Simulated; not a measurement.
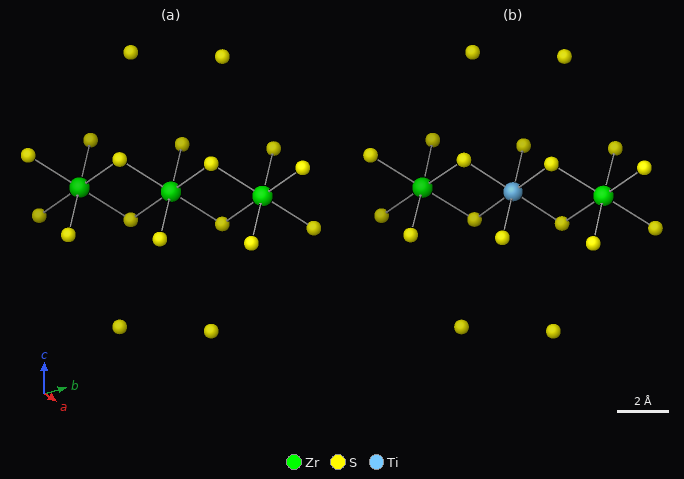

Left: perfect ZrS2. Right: the same region with one point defect, after relaxing the atoms in a supercell of 48 sites. Style: ball-and-stick. Shown: the atoms within 6.0 Å of one point, in a slice 5.0 Å thick across the line of sight, slightly off an axis.

Level of theory: DFT PBE, scalar-relativistic, plane waves, PAW. (plane-wave cutoff 420 eV; k-point mesh 2 × 2 × 2; occupations gaussian; smearing width 0.01 eV; collinear spin) The cell is small and the k-mesh coarse, so the numbers are rough. A uniform background neutralises the charged cell. The axes drawn are those of the host's conventional cell.

> Which defect is it?

A zirconium atom is replaced by titanium.

The charge state of the cell is −1.

> What does the relaxation do around it?

In the host the Zr atom has 6 S at 2.57 Å; the Ti atom ends with 6 S at 2.48 Å. Of the host's atoms, a sulfur atom moves furthest from its site, by 0.10 Å.

Run time: one of the runs behind this, the PBE single point (48 atoms in its input), needed 17 s of wall time on 4 threads of Intel Xeon 6975P-C (Granite Rapids), with a peak memory of 6.3 GiB. The machine was shared, and the program was a development build.
